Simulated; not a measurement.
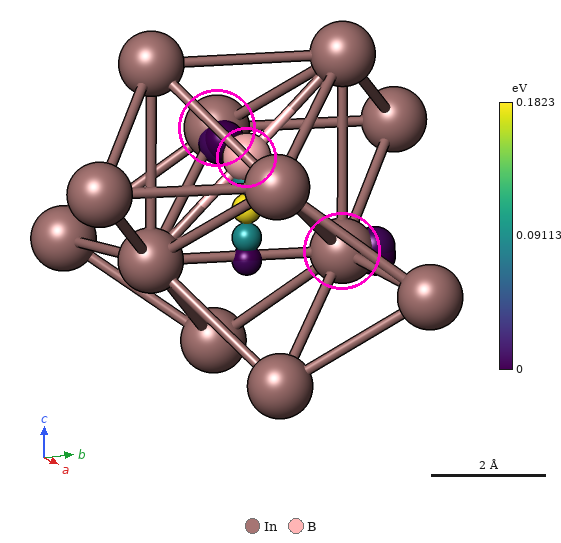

A search for the minimum-energy path of a defect cell of composition In16B (17 atoms in the cell) by the nudged elastic band. Images are numbered from 0 (start) to 6 (end). The start is drawn whole; smaller spheres mark the moving atoms (In, B) in the later images, joined by lines and coloured by the energy of the image relative to the start. A ball-and-stick model of the atoms within 4.5 Å of the middle of the path, seen slightly off an axis. The atoms that move most are ringed. Bonds to atoms that aren't drawn are left out.

Computed with an electronic-structure code, DFT PBEsol, scalar-relativistic, plane waves, PAW. Run with plane-wave cutoff 420 eV; k-point mesh 3 × 3 × 3; Gaussian smearing 0.1 eV; 5 movable images; climbing image.

> What moves, how far, and at what cost in energy?

The B atom travels furthest, 1.86 Å from end to end, along −c, on a straight line. At the highest image its nearest neighbour (In) is 2.36 Å away, against 2.33 Å at the start, and the surrounding atoms stand up to 0.21 Å off the mean of their end positions. The barrier is about 0.182 eV in both directions, with image 3 at the top; the ends have the same energy. The band is converged.

Limits of the set-up: the periodic images lie only 7.5 Å apart, so the values are limited by the cell's size.

The run took 19 min on 4 threads of Arm Neoverse V2 (shared host), peak memory 4.1 GiB.
